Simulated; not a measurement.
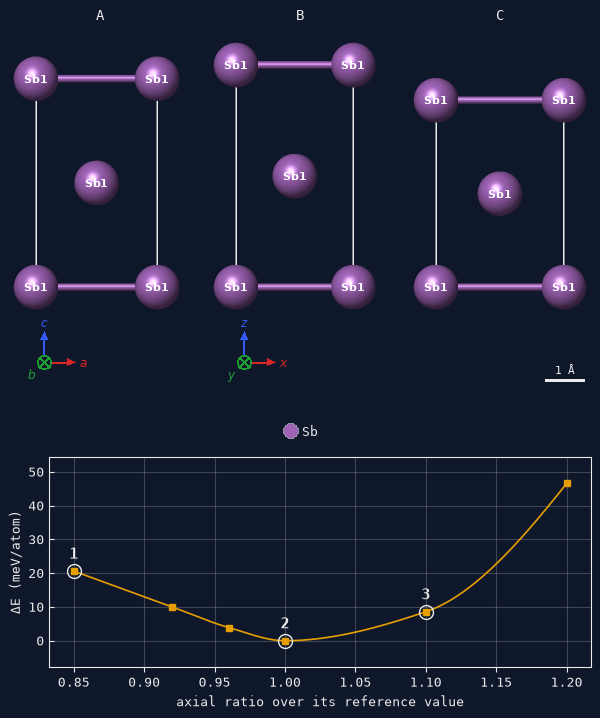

A scan of crystalline Sb (I4/mmm): the ratio of the cell's length along z to its lengths across, counted as 1 for the reference, is changed at fixed volume (a c/a path), with the atoms kept at their fractional coordinates. x, y and z are the Cartesian axes of the input. The frames are shuffled; the numbered points of the plot belong to them. Style: ball-and-stick. Shown: the conventional cell (2 times the calculation's cell), along the b axis. Lengths and directions refer to the drawn axes.

These are results of DFT LDA, scalar-relativistic, plane waves, PAW, not measurements. Settings: plane-wave cutoff 420 eV; k-point mesh 24 × 24 × 24; occupations gaussian; smearing width 0.15 eV; no spin polarisation. Energies (free energies at the smearing named) are counted from the cell as listed in its source, which wasn't relaxed.

Match the frames to the points.

Answer. Point 1 is frame C (the relative ratio 0.85, 20.6 meV/atom); 2 is frame A (the relative ratio 1.00, 0.0 meV/atom); 3 is frame B (the relative ratio 1.10, 8.6 meV/atom). The lowest computed point lies at the relative ratio 1.00 (0.0 meV/atom). At the ends of the scan the energy is 20.6 meV/atom (0.85) and 46.6 meV/atom (1.20). The unrelaxed reference is under a pressure of −2.3 GPa. The distortion keeps the space group I4/mmm. At the relative ratio 1.20 the cell of the drawing goes a 3.153 → 2.967 Å, b 3.153 → 2.967 Å, c 5.424 → 6.125 Å.

Time and hardware: 6 of the runs behind this (LDA single point) took 16 to 18 s of wall time each (median 17 s), on one thread (processor not recorded). Launch command: `dft run input.yaml --threads 1 --pin off --max-ram 1228MiB --backend cpu --events-out ev --progress --plain --runs-dir out`. The program was a development build.
